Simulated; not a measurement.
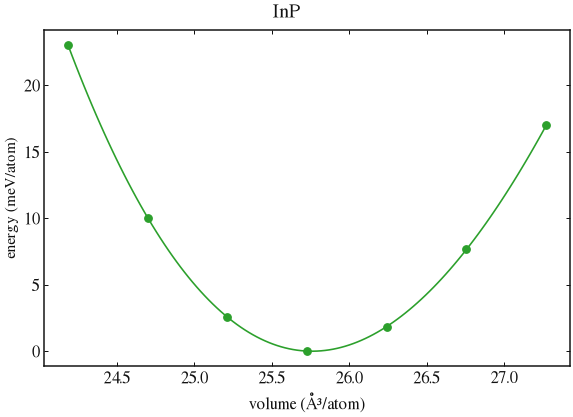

Plotted: energy against volume for InP, space group P6_3mc (No. 186).

Starting cell:
```cif
data_structure
_symmetry_space_group_name_H-M 'P 1'
_symmetry_Int_Tables_number 1
_cell_length_a 4.1681
_cell_length_b 4.1681
_cell_length_c 6.8400
_cell_angle_alpha 90.000
_cell_angle_beta 90.000
_cell_angle_gamma 120.000
_cell_volume 102.91
loop_
_atom_site_label
_atom_site_type_symbol
_atom_site_fract_x
_atom_site_fract_y
_atom_site_fract_z
_atom_site_occupancy
In1 In 0.33333 0.66667 0.00020 1
In2 In 0.66667 0.33333 0.50020 1
P1 P 0.33333 0.66667 0.37480 1
P2 P 0.66667 0.33333 0.87480 1
```

Computed with an electronic-structure code: plane-wave DFT, no spin polarisation; energies at scaled volumes of the given cell, shape and fractions fixed, counted from the fit's minimum, third-order Birch-Murnaghan fit. Level: r2SCAN.

```
       setting        value
        k mesh        7×7×4
   occupations  Fermi–Dirac
smearing width      0.05 eV
    potentials   built-in PAW
   wave cutoff       500 eV
density cutoff      2000 eV
```

This calculation gives: equilibrium volume 25.76 Å³/atom and bulk modulus 68.1 GPa.

Now the level changes from r2SCAN to LDA. The second calculation uses wave cutoff 420.0 eV. Predict the effect.

The equilibrium volume falls from 25.76 to 24.71 Å³/atom (−4.1 %) and the bulk modulus rises from 68.1 to 71.3 GPa (+4.7 %).

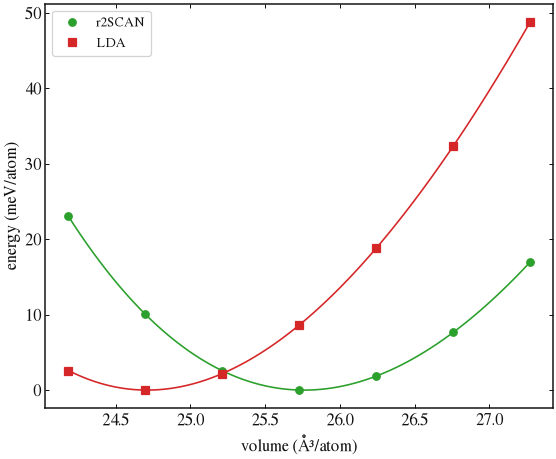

The two results together.

For both, limits of the calculation: shape and atomic fractions are frozen while scaling, which makes layered, chain and framework solids too stiff.

V0 and the bulk modulus come from third-order Birch–Murnaghan fits.

Wall times with 4 atoms in the input: LDA single point (7 runs), 3.2 to 4.9 s each; r2SCAN single point (7 runs), 6.8 to 8.8 s each; LDA equation of state, 27 s; r2SCAN equation of state, 54 s. They ran on one thread of Intel Xeon at 2.3 GHz. The times give a sense of scale, and aren't a controlled comparison. The hosts were shared, so the times are rough. The program was a development build.
